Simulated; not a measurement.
System: Pb, space group Fm-3m (No. 225).

The given structure:
```cif
data_structure
_symmetry_space_group_name_H-M 'P 1'
_symmetry_Int_Tables_number 1
_cell_length_a 3.5002
_cell_length_b 3.5002
_cell_length_c 3.5002
_cell_angle_alpha 60.000
_cell_angle_beta 60.000
_cell_angle_gamma 60.000
_cell_volume 30.32
loop_
_atom_site_label
_atom_site_type_symbol
_atom_site_fract_x
_atom_site_fract_y
_atom_site_fract_z
_atom_site_occupancy
Pb1 Pb 0.00000 0.00000 0.00000 1
```

Calculation: plane-wave DFT, no spin polarisation; energies at scaled volumes of the given cell, shape and fractions fixed, counted from the fit's minimum, third-order Birch-Murnaghan fit. Level: PBE.

| setting | value |
| --- | --- |
| k mesh | 9×9×9 |
| occupations | Fermi–Dirac |
| smearing width | 0.05 eV |
| potentials | SSSP precision PAW |
| wave cutoff | 612.3 eV |
| density cutoff | 6123 eV |

What does the calculation give for the energy and pressure against volume? The volume takes the values 28.50, 29.11, 29.72, 30.32, 30.93, 31.54, 32.14 Å³/atom.

A third-order Birch–Murnaghan fit gives V0 = 31.90 Å³/atom, B0 = 39.8 GPa and B′ = 5.4. The energy falls from 57.09 meV/atom at volume 28.50 Å³/atom to 0.22 meV/atom at 32.14 Å³/atom. The pressure falls from 6.06 GPa at volume 28.50 Å³/atom to −0.30 GPa at 32.14 Å³/atom, and changes sign near 31.91 Å³/atom.

```
volume (Å³/atom)  energy (meV/atom)  pressure (GPa)
           28.50              57.09            6.06
           29.11              36.84            4.67
           29.72              21.60            3.42
           30.32              10.79            2.31
           30.93               3.92            1.34
           31.54               0.53            0.48
           32.14               0.22           -0.30
```

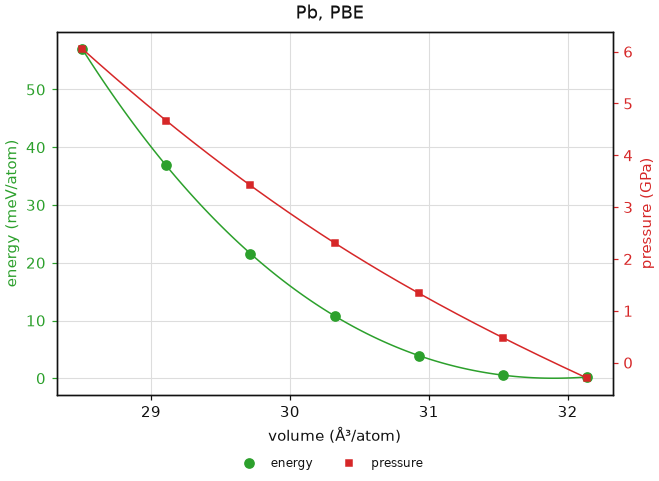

Limits of the calculation: spin-orbit coupling left out, heavy elements.

The PBE equation of state behind this needed 3 s of wall time on 2 threads of AMD EPYC 9B45 (Zen 5). The host was shared, and the program was a development build.
